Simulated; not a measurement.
## A series of single points on BAs

System: BAs (2 atoms in the cell).
Method: DFT r2SCAN, scalar-relativistic, plane waves, PAW, no spin polarisation.

The 7 runs differ only in the geometry, by a strain of the cell at fixed fractional positions. Against run 4, the strain is εxx = η. The structure derives from an entry of the Crystallography Open Database.

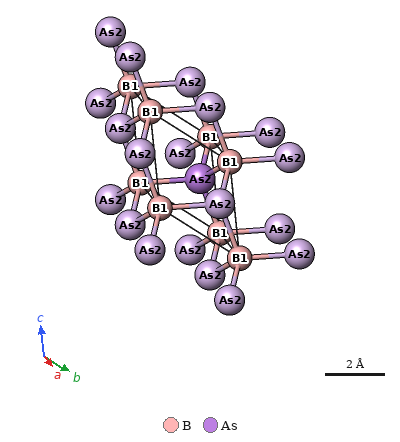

Figure 1. The structure of run 4 (ball-and-stick view of the reduced cell, seen slightly off an axis; neighbours outside the cell are drawn fainter; atoms are numbered from 1 in the order of the input).

## Input of run 4
```yaml
crystal:
  lattice:
    - [0.0, 2.3885, 2.3885]
    - [2.43627, 0.0, 2.3885]
    - [2.43627, 2.3885, 0.0]
  atoms:
    - { symbol: B, position: [0.0, 0.0, 0.0] }
    - { symbol: As, position: [0.75, 0.75, 0.75] }
basis:
  ecutwfc: 500
kpoints:
  mp_grid: { grid: [10, 10, 10] }
hamiltonian:
  xc: r2scan
scf:
  occupations: { method: gaussian, width: 0.05 }
output:
  forces: true
  stress: true
  eigenvalues: true
```

Command:
```bash
dft run input.yaml --threads 1 --pin off --max-ram 2560MiB --backend cpu --events-out ev --progress --plain --runs-dir out
```

Run 6 differs from it as follows:
```diff
-    - [2.43627, 0.0, 2.3885]
-    - [2.43627, 2.3885, 0.0]
+    - [2.4720975, 0.0, 2.3885]
+    - [2.4720975, 2.3885, 0.0]
```

## Results, with one run withheld

| run | strain parameter η (%) | free energy per atom, from the lowest run given (meV) | pressure (GPa) | gap on the mesh (eV) |
| --- | --- | --- | --- | --- |
| 1 | −4.9020 | 12.31 | 5.25 | 0.85 |
| 2 | −2.9412 | 1.06 | 2.08 | 1.20 |
| 3 | −0.9804 | 0.00 | −0.79 | 1.30 |
| 4 | 0.0000 | 3.14 | −2.12 | 1.23 |
| 5 | 0.9804 | 8.65 | −3.38 | 1.17 |
| 6 | 1.4706 | ? | ? | ? |
| 7 | 1.9608 | 16.46 | −4.58 | 1.10 |

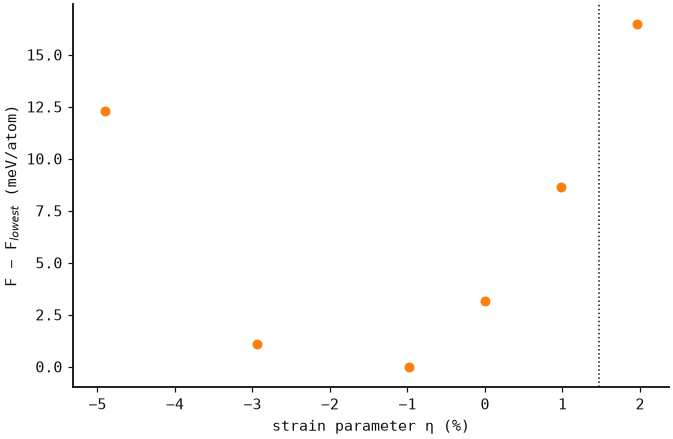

Figure 2. Free energy per atom of the runs given; the dotted line marks run 6.

Estimate the energy of run 6 from the others.

A cubic polynomial in the coordinate, fitted to the 6 runs given, misses them by under 0.01 meV per atom. With x = η + 0.9804, it reads F = 0.0003675 + 1.9763 x + 1.2624 x² − 0.010714 x³ (meV per atom). At run 6 it gives 12.27 meV per atom, and the run itself gives 12.27. The fit has its minimum at η = −1.7555 %. The gap on the mesh lies between 0.85 eV (run 1) and 1.30 eV (run 3); run 6 has 1.14 eV. These are gaps of this functional on this mesh, which can miss the band edges; they aren't the measured gap.

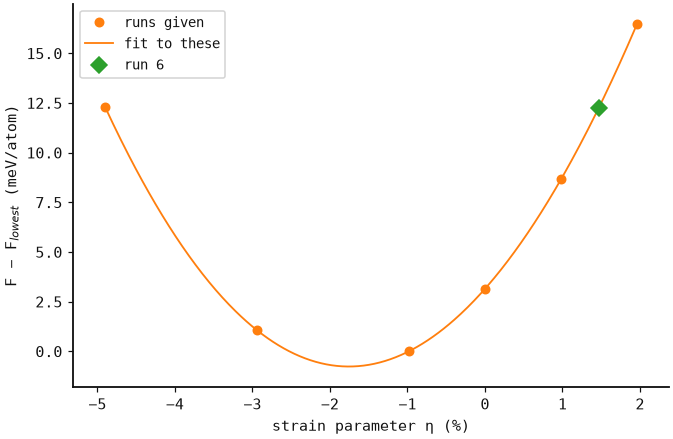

Figure 3. The fit and the withheld run.

## Output, shortened to warnings, some set-up lines, iterations and results (run 6)
```
Basis set: ecut = 500 eV, 733 PW (Γ), exchange–correlation on 100×108×108 points (64 copies of the dense FFT grid, shifted against one another)
Symmetry: 8 space group operations
k-points: 102 of 1000 (time reversal used)
Initial density: superposition of atomic densities (neutral atoms: chi_scale 0, normalization atom), corrected by the library's trained network
[...]
SCF iter   1: F=—  HF=-5021.293204 eV  |F-HF|=—  |Δ(HF+E_count)|=         —  Δρ=5.84e-3  dr2=1.09e-2  dr2_τ=8.58e-2  ethr=1.77e-3  ⟨swp⟩=5.5  Hψ=7752  notcnv=0
SCF iter   2: F=—  HF=-5021.315408 eV  |F-HF|=—  |Δ(HF+E_count)|=   2.22e-2  Δρ=2.37e-3  dr2=8.90e-4  dr2_τ=1.17e-4  ethr=6.04e-5  ⟨swp⟩=2.0  Hψ=3468  notcnv=0
SCF iter   3: F=—  HF=-5021.315449 eV  |F-HF|=—  |Δ(HF+E_count)|=   4.10e-5  Δρ=1.28e-3  dr2=2.08e-4  dr2_τ=3.01e-6  ethr=4.94e-6  ⟨swp⟩=2.0  Hψ=2243  notcnv=0
SCF iter   4: F=—  HF=-5021.315508 eV  |F-HF|=—  |Δ(HF+E_count)|=   5.91e-5  Δρ=1.21e-4  dr2=2.25e-6  dr2_τ=1.08e-7  ethr=1.15e-6  ⟨swp⟩=1.0  Hψ=1326  notcnv=0
SCF iter   5: F=—  HF=-5021.315508 eV  |F-HF|=—  |Δ(HF+E_count)|=   2.49e-7  Δρ=1.85e-5  dr2=5.47e-8  dr2_τ=3.97e-9  ethr=1.25e-8  ⟨swp⟩=2.0  Hψ=1637  notcnv=0
SCF iter   6: F=-5021.315508 eV  HF=-5021.315508 eV  |F-HF|=4.88e-9  |Δ(HF+E_count)|=   1.61e-8  Δρ=7.50e-6  dr2=7.99e-9  dr2_τ=2.36e-10  ethr=3.04e-10  ⟨swp⟩=2.5  Hψ=5133  …
SCF 1 converged in 6 iterations: F = -5021.315508 eV  dr2 = 7.99e-9
SCF converged after 6 iterations
Free energy (F): -5021.315508 eV
Harris-Foulkes:  -5021.315508 eV  (|F-HF|=4.88e-9)
Internal energy: -5021.315508 eV  (E = F + TS)
E sigma→0 (E₀):  -5021.315508 eV
Fermi energy:    11.180481 eV
--- Per-component energies (eV) ---
  E_band       = -230.771665
  E_kinetic    = 150.068635
  E_local      = -1724.151088  (includes V_loc(G=0)·N_el)
  E_nonlocal   = -657.684978
  E_hartree    = 952.358473
  E_xc         = -105.100453
  E_vxc        = -124.839225  (∫ρ·V_xc dr)
  E_paw        = -1929.123268  (= ΣΔE_a)
  E_vpaw       = 214.890616  (= ΣTr[D̂ρ^β])
  E_aug_tail   = -0.000007  (compensation charges beyond the density's cutoff)
  E_vtau       = 6.226144  (kinetic-family band-sum trace: ∫τ·v_τ [+ j·A + Jᵃ·Aᵃ] dr)
  E_ewald      = -1706.206972
  E_core_change = -1.475850  (= ΣΔE_core)
  E_smearing   = -0.000000  (= −TS)
  E_closure    = 0.000000  (closes the sum)
  Σ components = -5021.315508   (vs F -5021.315508, Δ=0.00e0)
--- Forces (eV/Å), atoms counted from 1 ---
  atom   1  B      0.00000000     0.00000000    -0.00000000
  atom   2  As     0.00000000     0.00000000    -0.00000000
  max |Σ_I F_I| component: 2.31e-16 eV/Å
--- Stress (GPa, compression-positive) ---
       -9.189325       0.000000       0.000000
        0.000000      -1.383012       0.000000
        0.000000       0.000000      -1.383012
  P = ⅓ Tr σ = -3.9851 GPa (-39.851 kbar)
```

Cost: 7 timed runs behind this (r2SCAN single point; inputs of 2 atoms) took 18 to 20 s of wall time each (median 20 s), on one thread of Intel Xeon at 2.5 GHz (Skylake/Cascade Lake). The hosts were shared with other jobs. The program was a development build.
